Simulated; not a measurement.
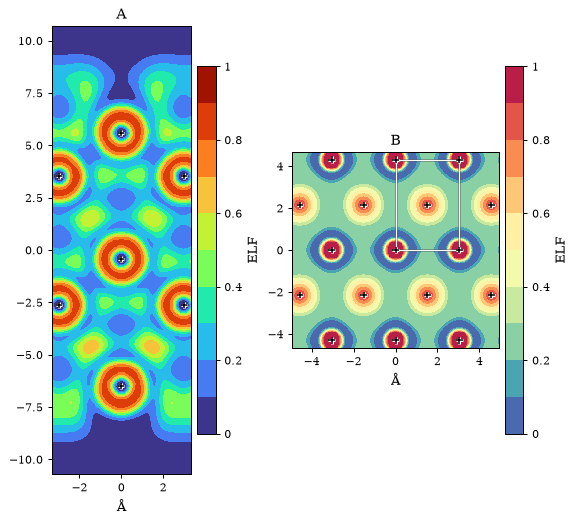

The ELF of 2 systems, each on a plane through atoms (crosses mark nuclei in the plane).

Theory: DFT LDA, scalar-relativistic, plane waves, PAW.

System 1: La (slab), the (100) plane of the calculation cell, a cut from vacuum to vacuum. 

System 2: LiAg, the (11̄0) plane of the conventional cell. Space group Pm-3m.

```
CELL_PARAMETERS angstrom
3.04771 0.00000 0.00000
0.00000 3.04771 0.00000
0.00000 0.00000 3.04771
ATOMIC_POSITIONS crystal
Li 0.00000 0.00000 0.00000
Ag 0.50000 0.50000 0.50000
```

Question: Which map belongs to which system?

Answer: Panel A is system 1, La: the plane holds La. Panel B is system 2, LiAg: the plane holds Li and Ag. Li–Ag (2.64 Å): the ELF is about 0.25 at the midpoint: no localised pair shows between them.

Wall times: LDA cell relaxation (2 atoms), 16 s on one thread of Arm Neoverse N1; LDA relaxation (10 atoms), 10 min on one thread of Intel Xeon Platinum 8488C (Sapphire Rapids). Each time covers all that its run computed. The hosts were shared, and the program was a development build.
